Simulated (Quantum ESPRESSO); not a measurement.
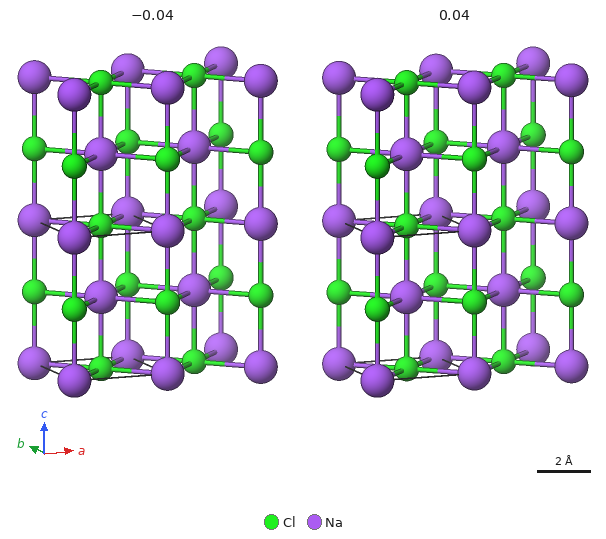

Crystalline NaCl (set up in Immm), held at several strains, with the atoms relaxed (per unit of the tabulated number the cell is strained by 0.5 along a, −0.5 along b). The picture shows the first and the last member. A ball-and-stick model of the conventional cell (2 times the calculation's cell), repeated 2 × 1 × 2 with one cell outlined, seen slightly off an axis. Lengths and directions refer to the drawn axes.

Computed with Quantum ESPRESSO 7.5: PBE, SSSP 1.3 efficiency PBE. Set-up: plane-wave cutoff 748.3 eV; k-point mesh 8 × 8 × 8; occupations fermi-dirac; smearing width 0.05 eV; no spin polarisation.

```
strain  energy (meV/atom)
 −0.04               1.46
 −0.02               0.36
 −0.01               0.09
     0               0.00
  0.01               0.09
  0.02                  ?
  0.04               1.46
```

Question: One row is withheld. What does the calculation give there?

Answer: A parabola through three neighbouring rows (0, 0.01, 0.04) gives, with Lagrange weights, (−0.5000)(0.00) + (1.3333)(0.09) + (0.1667)(1.46) = 0.36 meV/atom. The calculation gives 0.36 meV/atom. The estimate is right to the digits shown.

The whole series:

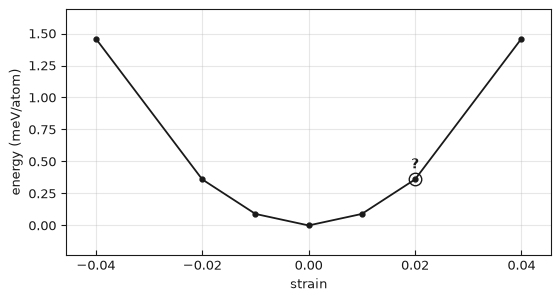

Whether another phase lies lower wasn't checked.

Timing: 7 timed runs behind this (PBE relaxation; inputs of 2 atoms) took 22 to 56 s of wall time each (median 55 s), on one thread of Arm Neoverse V1. Launch command: `OMP_NUM_THREADS=1 pw.x -in pw.in > pw.out`. The hosts were shared, so the times are rough.
